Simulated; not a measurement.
**ScC: trial inputs**

The task: vary one input for ScC at random, run each variation, and where one fails, undo its changes one group at a time.

Program: an electronic-structure code. Level of theory: DFT PBE, scalar-relativistic, plane waves, PAW for the reference; the trials change it, as their inputs show. These are calculated values, not measurements.

7 further runs of the same task are left out: 1 for a known fault of the program, 4 that didn't finish, 2 set aside as unsound or not needed.

## Step 1: The starting structure

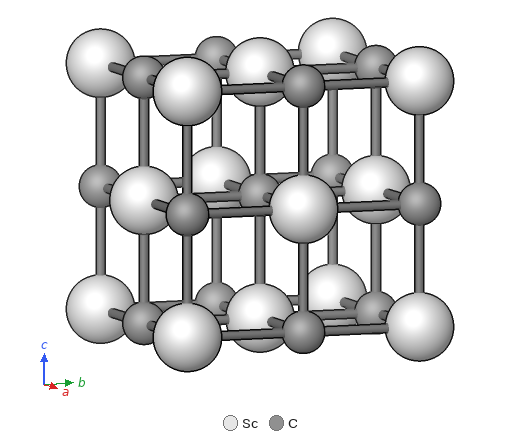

The starting structure, seen slightly off an axis (scandium white, carbon grey). Atoms on the faces are drawn again on the opposite ones. The cell drawn here is the conventional one.

Structure file:

```xyz
2
Lattice="0.0000 2.3429 2.3429 2.3429 0.0000 2.3429 2.3429 2.3429 0.0000" Properties=species:S:1:pos:R:3 pbc="T T T"
Sc    0.0000    0.0000    0.0000
C     2.3429    2.3429    2.3429
```

The structure comes from the Materials Project (structure only); it is used as listed.

## Step 2: The reference input

The input, input.yaml:

```yaml
crystal:
  lattice:
    - [0.0, 2.342873, 2.342873]
    - [2.342873, 0.0, 2.342873]
    - [2.342873, 2.342873, 0.0]
  atoms:
    - { symbol: Sc, position: [0.0, 0.0, 0.0] }
    - { symbol: C, position: [0.5, 0.5, 0.5] }
basis:
  ecutwfc: 420
kpoints:
  mp_grid: { grid: [8, 8, 8] }
hamiltonian:
  xc: pbe
scf:
  occupations: { method: gaussian, width: 0.1 }
output:
  forces: true
  stress: true
  eigenvalues: true
```

It was run beforehand and gave: -1193.5175 eV/atom at zero smearing, pressure -0.23 GPa, largest force 0.000 eV/Å, no gap on the mesh, in 6 SCF cycles and 1.8 s.

These settings were drawn at random to show what each does; none of the numbers is a converged property of the crystal. Energies are extrapolated to zero smearing. Many trials also carry a cap on SCF cycles, which stays when other changes are undone.

## Step 3: Trial 1

Edit input.yaml of step 2 so:

```diff
@@ -9,3 +9,3 @@
 basis:
-  ecutwfc: 420
+  ecutwfc: "15 Ry"
 kpoints:
@@ -14,4 +14,8 @@
   xc: pbe
+  hubbard: { sites: [{ species: Sc, l: d, u_eff: 1.0 }] }
 scf:
   occupations: { method: gaussian, width: 0.1 }
+  mixing: { algorithm: msr1, beta: 0.34 }
+  initial_density: { chi_scale: 0, normalization: atom }
+  max_iter: 92
 output:
@@ -20 +24,3 @@
   eigenvalues: true
+magnetization:
+  spin_polarized: true
```

On the command line:

```
$ dft run input.yaml --threads 1 --pin off --max-ram 1331MiB --backend cpu --events-out ev --progress --plain --runs-dir out
```

Standard output, shortened:

```text
Warning: basis.ecutwfc = 204.08539684490998 eV is below the records' recommended 420 eV, and the density's cutoff is lower with it unless basis.ecutrho_ratio is high enough to keep the records' density cutoff: compare with a run at a higher cutoff
Warning: RAYON_NUM_THREADS=1 ignored (pool sized by the plan → 1); use --threads N
Sc: projections on atomic orbitals take those of the free atom [Ne] 3s2 3p6 3d1 4s2, of charge +0.00 (hamiltonian.pseudopotentials.projection_atoms); the dataset's partial waves leave at most 3.7e-7 of an orbital's norm unspanned inside its sphere
C: projections on atomic orbitals take those of the free atom [He] 2s2 2p2, of charge +0.00 (hamiltonian.pseudopotentials.projection_atoms); the dataset's partial waves leave at most 3.7e-9 of an orbital's norm unspanned inside its sphere
[...]
Pseudopotentials: kind: paw
Pseudopotential: Sc, paw, valence charge 11, recommended cutoff 420 eV (normal), Sc.paw
Pseudopotential: C, paw, valence charge 4, recommended cutoff 420 eV (normal), C.paw
Functional definition: PBE
[...]
Crystal: 2 atoms, lattice volume = 25.720 Å³
Basis set: ecut = 204.08539684490998 eV, 169 PW (Γ), exchange–correlation on 32×32×32 points (8 copies of the dense FFT grid, shifted against one another)
Bands: 12, of which v1, the nominal top of the filled ones, is band 8 counted from 1 (7 counted from 0)
Symmetry: 48 space group operations
Space group: Fm-3m (ITA 225), of the structure as read, at distance tolerance 3.0e-5 Å
k-points: 29 of 512
[...]
SCF iter   1: F=—  HF=-2384.032314 eV  |F-HF|=—  |Δ(HF+E_count)|=         —  Δρ=5.46e-2 (↑5.46e-2 ↓5.46e-2)  dr2=4.10e0  dr2_m=0.00e0  M=0.000 μB ∫|m|=0.000 μB  β_m=0.34  ethr=3.10e-3  ⟨swp⟩=3.6  Hψ=1439  notcnv=0
[...]
SCF iter  13: F=-2382.911387 eV  HF=-2382.911388 eV  |F-HF|=6.55e-8  |Δ(HF+E_count)|=   1.58e-8  Δρ=7.27e-6 (↑7.27e-6 ↓7.27e-6)  dr2=7.72e-8  dr2_m=0.00e0  M=0.000 μB ∫|m|=0.000 μB  ethr=1.16e-10  ⟨swp⟩=3.3  Hψ=922  notcnv=0
[...]
SCF converged after 13 iterations
Magnetization: 0.0000 μB (7.5000 up, 7.5000 down)
Absolute magnetization: 0.0000 μB (∫|ρ↑−ρ↓|)
Spin contamination: 0.0000 ħ² per cell (⟨S²⟩ above its minimum at these occupations)
Per-site moments (μB) at R_I (Å): [(0.0, 0.9664351125), (0.0, 0.9664351125)]
Free energy (F): -2382.911387 eV
[...]
E sigma→0 (E₀):  -2382.905337 eV
Entropy (-TS):   -0.012100 eV (-6.050 meV/atom)
Fermi energy:    10.568477 eV
[...]
--- Forces (eV/Å), atoms counted from 1 ---
  atom   1  Sc    -0.00000000     0.00000000     0.00000000
  atom   2  C      0.00000000     0.00000000    -0.00000000
[...]
--- Stress (GPa, compression-positive) ---
       -2.119300      -0.000000      -0.000000
       -0.000000      -2.119300       0.000000
       -0.000000       0.000000      -2.119300
  P = ⅓ Tr σ = -2.1193 GPa (-21.193 kbar)
--- Band table (eV; the first three rows and the last of 58) ---
  k-point 0 ↑: bands = ["-37.9782", "-16.1235", "-16.1235", "-16.1235", "-0.0320", "12.8029", "12.8029", "12.8029", "13.7826", "13.7826", "13.7826", "14.6143"]
[...]
Occupation matrices written to <dir>
```

Run time: 4.6 s. Hardware: 1 thread of an x86-64 CPU, shared host; peak memory 0.3 GiB.

The run converges in 13 SCF iterations on 29 irreducible k-points: pressure -2.12 GPa, no gap on the mesh, cell moment 0.00 μB. It warns that the cutoff lies under the recommended one; that the count of filled bands differs between k-points; that no starting moments were given; that the state wasn't tested for a lower one. Under a U the state reached may not be the lowest.

## Step 4: Trial 2

Edit input.yaml of step 2 so:

```diff
@@ -13,5 +13,7 @@
 hamiltonian:
-  xc: pbe
+  xc: pbesol
 scf:
   occupations: { method: gaussian, width: 0.1 }
+  n_extra_bands: 12
+  max_iter: 40
 output:
```

On the command line:

```
$ dft run input.yaml --threads 1 --pin off --max-ram 1331MiB --backend cpu --events-out ev --progress --plain --runs-dir out
```

Standard output, shortened:

```text
[...]
SCF converged after 6 iterations
Free energy (F): -2358.428295 eV
[...]
E sigma→0 (E₀):  -2358.421717 eV
Entropy (-TS):   -0.013157 eV (-6.578 meV/atom)
Fermi energy:    10.160208 eV
[...]
--- Forces (eV/Å), atoms counted from 1 ---
  atom   1  Sc    -0.00000000     0.00000000    -0.00000000
  atom   2  C      0.00000000     0.00000000     0.00000000
[...]
--- Stress (GPa, compression-positive) ---
       -4.959760      -0.000000       0.000000
       -0.000000      -4.959760      -0.000000
       -0.000000       0.000000      -4.959760
  P = ⅓ Tr σ = -4.9598 GPa (-49.598 kbar)
--- Band table (eV; the first three rows and the last of 29) ---
  k-point 0: bands = ["-37.0000", "-15.5640", "-15.5640", "-15.5640", "0.0086", "12.3992", "12.3992", "12.3992", "13.2958", "13.2958", "13.2958", "14.3868", "14.3868", "18.8013", "23.6851", "29.5043", "29.5043", "29.5043", "35.0039", "35.0039"]
[...]
```

Wall time 2.1 s (1 thread of an x86-64 CPU, shared host); peak memory 0.3 GiB.

The run converges in 6 SCF iterations on 29 irreducible k-points: pressure -4.96 GPa, no gap on the mesh.

## Step 5: Trial 3

Edit input.yaml of step 2 so:

```diff
@@ -10,8 +10,12 @@
   ecutwfc: 420
+  xc_grid: 1
 kpoints:
-  mp_grid: { grid: [8, 8, 8] }
+  mp_grid: { kspacing: -0.2 }
 hamiltonian:
   xc: pbe
+  hubbard: { sites: [{ species: Sc, l: d, u: 5.8, j: 0.83 }] }
 scf:
   occupations: { method: gaussian, width: 0.1 }
+  n_extra_bands: 12
+  max_iter: 62
 output:
```

On the command line:

```
$ dft run input.yaml --threads 1 --pin off --max-ram 1331MiB --backend cpu --events-out ev --progress --plain --runs-dir out
```

Standard output:

```text
Error: invalid value for `kpoints.mp_grid.kspacing`: must be finite and > 0; got -0.2 Å⁻¹
```

Run time: 0.25 s. Hardware: 1 thread, shared host; peak memory 0.09 GiB.

The program refuses the input.

## Step 6: Trial 3, with the k-points set back

Edit input.yaml of step 5 so:

```diff
@@ -12,3 +12,3 @@
 kpoints:
-  mp_grid: { kspacing: -0.2 }
+  mp_grid: { grid: [8, 8, 8] }
 hamiltonian:
```

On the command line:

```
$ dft run input.yaml --threads 1 --pin off --max-ram 1331MiB --backend cpu --events-out ev --progress --plain --runs-dir out
```

Standard output, shortened:

```text
Warning: RAYON_NUM_THREADS=1 ignored (pool sized by the plan → 1); use --threads N
Sc: projections on atomic orbitals take those of the free atom [Ne] 3s2 3p6 3d1 4s2, of charge +0.00 (hamiltonian.pseudopotentials.projection_atoms); the dataset's partial waves leave at most 3.7e-7 of an orbital's norm unspanned inside its sphere
C: projections on atomic orbitals take those of the free atom [He] 2s2 2p2, of charge +0.00 (hamiltonian.pseudopotentials.projection_atoms); the dataset's partial waves leave at most 3.7e-9 of an orbital's norm unspanned inside its sphere
scf.n_extra_bands = 12 over 8 filled bands (N_el = 15.0): the run solves 20 bands
[...]
Pseudopotentials: kind: paw
Pseudopotential: Sc, paw, valence charge 11, recommended cutoff 420 eV (normal), Sc.paw
Pseudopotential: C, paw, valence charge 4, recommended cutoff 420 eV (normal), C.paw
Functional definition: PBE
[...]
SCF converged after 7 iterations
Free energy (F): -2383.671899 eV
[...]
E sigma→0 (E₀):  -2383.668481 eV
Entropy (-TS):   -0.006835 eV (-3.418 meV/atom)
Fermi energy:    11.028385 eV
[...]
--- DFT+U+J on-site energies (Liechtenstein; fll double counting; per corrected site; eV) ---
  site 0 (l=d): U=5.8000  J=0.8300  Tr N=1.5625  E_int=5.820930  E_dc=2.690684  E_U=3.130246
--- Forces (eV/Å), atoms counted from 1 ---
  atom   1  Sc    -0.00000000     0.00000000    -0.00000000
  atom   2  C      0.00000000    -0.00000000    -0.00000000
[...]
--- Stress (GPa, compression-positive) ---
        8.726007       0.000000      -0.000000
       -0.000000       8.726007      -0.000000
       -0.000000       0.000000       8.726007
  P = ⅓ Tr σ = 8.7260 GPa (87.260 kbar)
--- Band table (eV; the first three rows and the last of 29) ---
  k-point 0: bands = ["-37.8492", "-16.2722", "-16.2722", "-16.2722", "0.4361", "13.0259", "13.0259", "13.0259", "15.0525", "15.0525", "15.0525", "15.2733", "15.2733", "19.2310", "23.9248", "29.4227", "29.4227", "29.4227", "35.1015", "35.1015"]
[...]
Occupation matrices written to <dir>
```

Wall time 4.4 s (1 thread of an x86-64 CPU, shared host); peak memory 0.29 GiB.

The run converges in 7 SCF iterations on 29 irreducible k-points: pressure 8.73 GPa, no gap on the mesh. It warns that the count of filled bands differs between k-points. Under a U the state reached may not be the lowest.

## Step 7: Trial 4

Edit input.yaml of step 2 so:

```diff
@@ -8,2 +8,3 @@
     - { symbol: C, position: [0.5, 0.5, 0.5] }
+total_charge: 0.5
 basis:
@@ -11,3 +12,3 @@
 kpoints:
-  mp_grid: { grid: [8, 8, 8] }
+  mp_grid: { grid: [8, 8, 8], kspacing: 0.4 }
 hamiltonian:
@@ -15,3 +16,5 @@
 scf:
-  occupations: { method: gaussian, width: 0.1 }
+  occupations: { method: fermi_dirac, width: "100 K" }
+  max_iter: 15
+  convergence: { dr2_threshold: "1e-23 eV" }
 output:
```

On the command line:

```
$ dft run input.yaml --threads 1 --pin off --max-ram 1331MiB --backend cpu --events-out ev --progress --plain --runs-dir out
```

Standard output:

```text
Error: invalid value for `kpoints.mp_grid.kspacing`: mutually exclusive with `grid` — set one or the other
```

It took 0.17 s on 1 thread, shared host; peak memory 0.08 GiB.

The program refuses the input.

(Part 1 of 2 ends here.)
